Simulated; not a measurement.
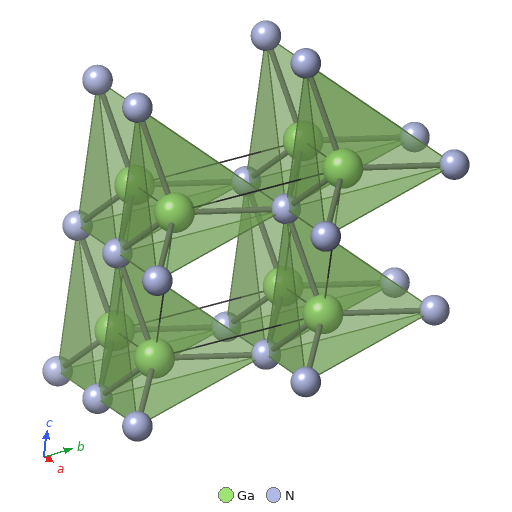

System: a slab cut from GaN (slab content Ga₁₁N₁₀), space group F-43m (No. 216). The picture shows the bulk cell.

Structure:
```yaml
crystal:
  lattice:
    - [0.00000, 2.24912, 2.24912]
    - [2.24912, 0.00000, 2.24912]
    - [2.24912, 2.24912, 0.00000]
  atoms:
    - { symbol: Ga, position: [0.00000, 0.00000, 0.00000] }
    - { symbol: N, position: [0.75000, 0.75000, 0.75000] }
```

One of the inputs:
```
crystal:
  lattice:
    - [4.4982301441, 0.0, 0.0]
    - [-2.249115072, 5.0291741903, 0.0]
    - [0.0, 0.0, 25.0583483806]
  atoms:
    - { symbol: Ga, position: [0.7, 0.4, 0.2993014498] }
    - { symbol: "N", position: [0.8, 0.1, 0.3193713048] }
    - { symbol: Ga, position: [0.4, 0.8, 0.3394411598] }
    - { symbol: "N", position: [0.5, 0.5, 0.3595110149] }
    - { symbol: Ga, position: [0.1, 0.2, 0.3795808699] }
    - { symbol: "N", position: [0.2, 0.9, 0.3996507249] }
    - { symbol: Ga, position: [0.8, 0.6, 0.4197205799] }
    - { symbol: "N", position: [0.9, 0.3, 0.4397904349] }
    - { symbol: Ga, position: [0.5, 0.0, 0.45986029] }
    - { symbol: "N", position: [0.6, 0.7, 0.479930145] }
    - { symbol: Ga, position: [0.2, 0.4, 0.5] }
    - { symbol: "N", position: [0.3, 0.1, 0.520069855] }
    - { symbol: Ga, position: [0.9, 0.8, 0.54013971] }
    - { symbol: "N", position: [0.0, 0.5, 0.5602095651] }
    - { symbol: Ga, position: [0.6, 0.2, 0.5802794201] }
    - { symbol: "N", position: [0.7, 0.9, 0.6003492751] }
    - { symbol: Ga, position: [0.3, 0.6, 0.6204191301] }
    - { symbol: "N", position: [0.4, 0.3, 0.6404889851] }
    - { symbol: Ga, position: [0.0, 0.0, 0.6605588402] }
    - { symbol: "N", position: [0.1, 0.7, 0.6806286952] }
    - { symbol: Ga, position: [0.7, 0.4, 0.7006985502] }
basis:
  ecutwfc: 420
kpoints:
  mp_grid: { grid: [7, 5, 1] }
hamiltonian:
  xc: pbesol
scf:
  occupations: { method: gaussian, width: 0.05 }
output:
  forces: true
  eigenvalues: true
  write_density: true
  write_potential: true
  elf: true
  volumetric_format: npy
relax:
  adjacent_minimum: "off"
  f_tol: 0.02
  max_steps: 60
efield:
  axis: 3
  dipole_correction: true
  ramp_width: 0.04
```

Command:
```bash
dft run input.yaml --threads 2 --pin off --max-ram 5120MiB --backend cpu --events-out ev --progress --plain --runs-dir out
```

Calculation: spacing and rumpling of the atomic planes of a slab cut from the relaxed bulk cell along the Miller plane (conventional indices), bottom to top, after all atoms relax, plane waves with PAW datasets, Γ-centred k mesh. Level: PBEsol, no spin polarisation.

space group in which the indices count 216; Miller index h 2; Miller index k 1; Miller index l 0; top plane Ga; bottom plane Ga; planes 21; surface cell (1, 1); slab thickness as cut 10.06 Å; vacuum 15 Å; surface area 22.62 Å²; surface a 4.498 Å; surface b 5.509 Å; surface angle 114.1 °; slab atoms 21; wave cutoff 420 eV; k mesh 7×5×1; occupations Gaussian; smearing width 0.05 eV; boundary dipole corrected.

Predict the spacing change of each pair of planes. The cases: 1–2; 2–3; 3–4; 4–5; 5–6; 6–7; 7–8; 8–9; 9–10; 10–11; 11–12; 12–13; 13–14; 14–15; 15–16; 16–17; 17–18; 18–19; 19–20; 20–21.

The least value, −0.260 Å, is that of 1–2, and the largest, 0.075 Å, that of 5–6. In rising order: 1–2 (−0.260), 20–21 (−0.256), 19–20 (−0.078), 2–3 (−0.074), 4–5 (−0.041), 7–8 (−0.041), 14–15 (−0.041), 17–18 (−0.039), 10–11 (−0.016), 11–12 (−0.015), 8–9 (−0.003), 13–14 (−0.002), 6–7 (0.016), 15–16 (0.016), 18–19 (0.023), 3–4 (0.025), 12–13 (0.029), 9–10 (0.030), 16–17 (0.074), 5–6 (0.075), in Å. The spacing to next, in Å, is 0.243 for 1–2, 0.428 for 2–3, 0.528 for 3–4, 0.462 for 4–5, 0.578 for 5–6, 0.519 for 6–7, 0.462 for 7–8, 0.500 for 8–9, 0.533 for 9–10, 0.487 for 10–11, 0.488 for 11–12, 0.532 for 12–13, 0.501 for 13–14, 0.462 for 14–15, 0.519 for 15–16, 0.577 for 16–17, 0.464 for 17–18, 0.526 for 18–19, 0.425 for 19–20 and 0.247 for 20–21. The content of the two planes is Ga and N for 1–2, N and Ga for 2–3, Ga and N for 3–4, N and Ga for 4–5, Ga and N for 5–6, N and Ga for 6–7, Ga and N for 7–8, N and Ga for 8–9, Ga and N for 9–10, N and Ga for 10–11, Ga and N for 11–12, N and Ga for 12–13, Ga and N for 13–14, N and Ga for 14–15, Ga and N for 15–16, N and Ga for 16–17, Ga and N for 17–18, N and Ga for 18–19, Ga and N for 19–20 and N and Ga for 20–21.

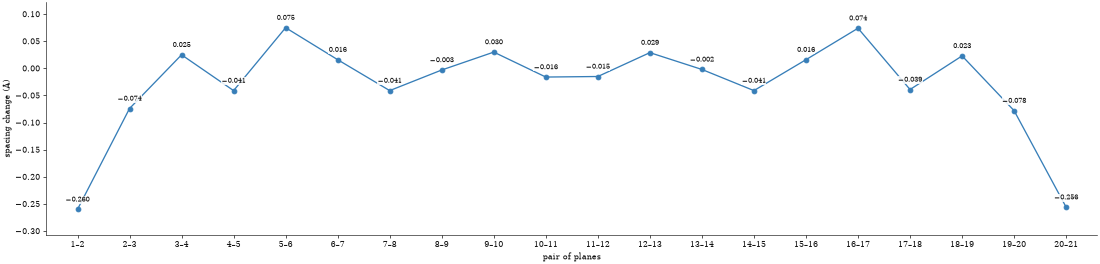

Limits of the calculation: no spin polarisation, a magnetic state may lie lower; polar or open-shell cut of an insulator, not reconstructed; the slab's middle relaxes too; xc potential rough in thin density.

Wall time of the runs, where recorded: PBEsol cell relaxation (2 atoms), 3.1 s on 2 threads of Intel Xeon 6975P-C (Granite Rapids); PBEsol single point (21 atoms), 4 min on 2 threads of Intel Xeon at 2.5 GHz (Skylake/Cascade Lake); PBEsol relaxation (21 atoms), 23 min on 2 threads of Intel Xeon at 2.5 GHz (Skylake/Cascade Lake). Each time covers all that its run computed. The hosts were shared, so the times are rough. The program was a development build.
